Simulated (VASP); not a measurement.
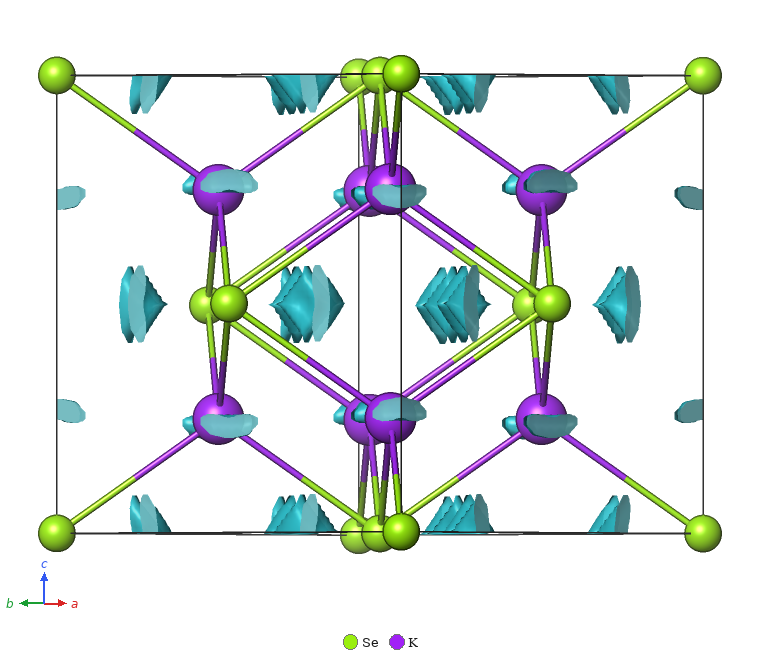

Bond-valence mismatch map for Li+ in K2Se in space group Fm-3m: the teal surface encloses the points where |V − 1| < 0.4 v.u. (1×1×1 cells, view from a free direction). Pale faces close the region where the drawn box cuts it.

At each point the valence sum V of a Li+ ion is computed from the anions within 5 Å (s = exp((R0 − d)/b), R0 fitted to published crystal structures with b = 0.37 Å; R0: Li+–Se 2.032 Å). Points too close to the other cations are excluded (2.3 Å from K). Li+ is a guest here, not part of the formula. This is an empirical screen for pathways, not an energy calculation.

Source of the atomic positions: an entry of the Crystallography Open Database, as set up for an electronic-structure calculation.

```cif
data_structure
_symmetry_space_group_name_H-M 'Fm-3m'
_symmetry_Int_Tables_number 225
_cell_length_a 7.6760
_cell_length_b 7.6760
_cell_length_c 7.6760
_cell_angle_alpha 90.000
_cell_angle_beta 90.000
_cell_angle_gamma 90.000
_cell_volume 452.28
loop_
_atom_site_label
_atom_site_type_symbol
_atom_site_symmetry_multiplicity
_atom_site_Wyckoff_symbol
_atom_site_fract_x
_atom_site_fract_y
_atom_site_fract_z
_atom_site_occupancy
Se1 Se 4 a 0.00000 0.00000 0.00000 1
K1 K 8 c 0.25000 0.25000 0.75000 1
```

**What pathways for Li+ does the map suggest at this level?**

No path at this level: the regions are isolated pockets that do not connect across cells.

**At which mismatch do paths open?**

No path opens below 0.7 v.u. These are grid estimates, good to about 0.1 v.u.

The PBE single point behind this (3 atoms in its input) needed 83 s of wall time on one MPI rank of AMD EPYC 7R43 (Zen 3). Command: `mpirun -np 1 vasp_std > vasp.out`. The host was shared, so the time is rough.
